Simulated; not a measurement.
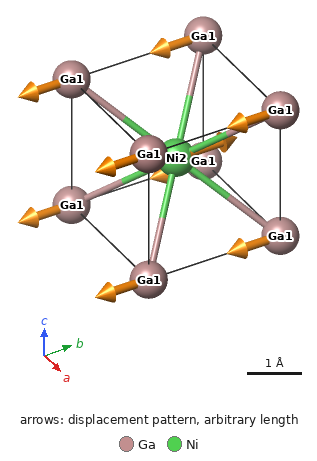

One vibrational mode of a crystal of GaNi at the zone centre. The orange arrows are the displacements of the atoms (eigenvector over the root of the mass), of arbitrary overall length and sign. A ball-and-stick model of the cell of the calculation, seen from a free direction.

Computed with an electronic-structure code, DFT LDA, scalar-relativistic, plane waves, PAW. (plane-wave cutoff 420 eV; k-point mesh 14 × 14 × 14; occupations fermi dirac; smearing width 0.15 eV; no spin polarisation)

The frequencies depend somewhat on the k-mesh and the smearing.

**What mode is this, and where does it lie in the spectrum?**

This is the T₁u mode (triply degenerate; one member of the set is drawn) at 6.53 THz, the only optical level, infrared-active by symmetry. The Ni sublattice moves against the Ga sublattice, along b; the kinetic energy is shared as Ni 54 %, Ga 46 %. In this calculation the crystal has no gap, so free carriers would screen its infrared response.

Limits of the set-up: an element that often carries a moment was run without spin polarisation.

A run of the LDA phonon calculation behind this needed 36 s of wall time on one thread of Arm Neoverse V1, with a peak memory of 0.71 GiB. The command was `dft run input.yaml --threads 1 --pin off --max-ram 3072MiB --backend cpu --events-out ev --progress --plain --runs-dir out`. The host was shared with other jobs. The program was a development build.
